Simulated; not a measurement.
```
Te As
1.0
    13.56647    0.00000    0.43969
     0.00000    3.75271    0.00000
    -0.53068    0.00000    8.41027
Te As
12 8
Direct
  0.09496 0.50000 0.92125
  0.59496 0.00000 0.92125
  0.40504 0.00000 0.07875
  0.90504 0.50000 0.07875
  0.22634 0.00000 0.68249
  0.72634 0.50000 0.68249
  0.27366 0.50000 0.31751
  0.77366 0.00000 0.31751
  0.47265 0.50000 0.69831
  0.97265 0.00000 0.69831
  0.02735 0.00000 0.30169
  0.52735 0.50000 0.30169
  0.38214 0.00000 0.50420
  0.88214 0.50000 0.50420
  0.11786 0.50000 0.49580
  0.61786 0.00000 0.49580
  0.31764 0.50000 0.88602
  0.81764 0.00000 0.88602
  0.18236 0.00000 0.11398
  0.68236 0.50000 0.11398
```

Space group C2/m; computed pressure about 20 GPa in this cell.

The calculation used Kohn-Sham DFT of a periodic cell, PBE, built-in PAW.

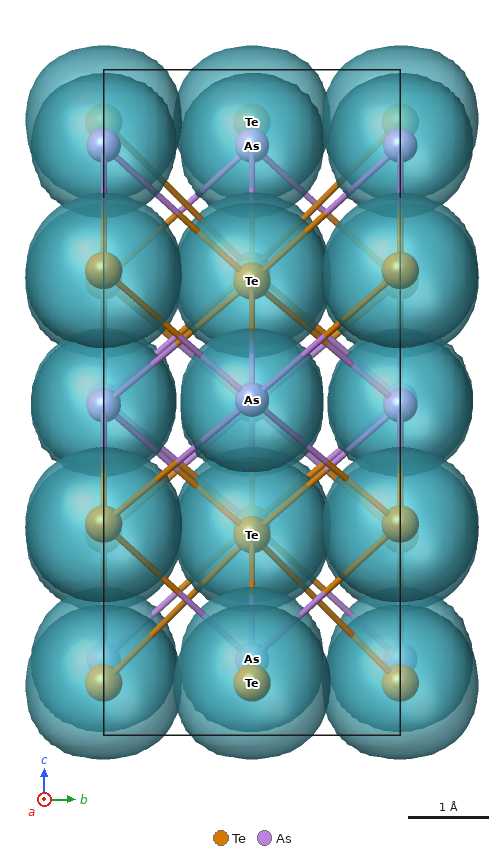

Te3As2. Isosurface of the valence pseudo-density at 0.6 e/Å³ (cyan), seen along the a axis. Sticks mark near contacts.

In a PAW calculation such maps are meaningful between the atoms, not at the nuclei.

Q: Which contacts does the surface bridge?

A: At this value the density breaks into separate islands; it holds about 75 % of the electrons treated as valence. It bridges none of the near contacts. It is pinched off along the shortest Te–As (2.63 Å), Te–Te (2.94 Å), Te–As (2.73 Å) and Te–As (2.81 Å) contacts. On the grid the lowest density along these lines, outside the cores, is 0.49 e/Å³ (Te–As, 2.63 Å), 0.35 e/Å³ (Te–Te, 2.94 Å), 0.41 e/Å³ (Te–As, 2.73 Å) and 0.35 e/Å³ (Te–As, 2.81 Å).

Q: Metal or insulator at this level of theory?

A: It has no gap at the Fermi level in this calculation.

Run time: the PBE cell relaxation behind this (10 atoms in its input) took 4.2 min (wall time) on 4 threads of Arm Neoverse V1, with a peak memory of 1.2 GiB. The command was `dft run input.yaml --threads 4 --pin off --max-ram 11264MiB --backend cpu --events-out ev --progress --plain --runs-dir out`. The host was shared with other jobs. The program was a development build.
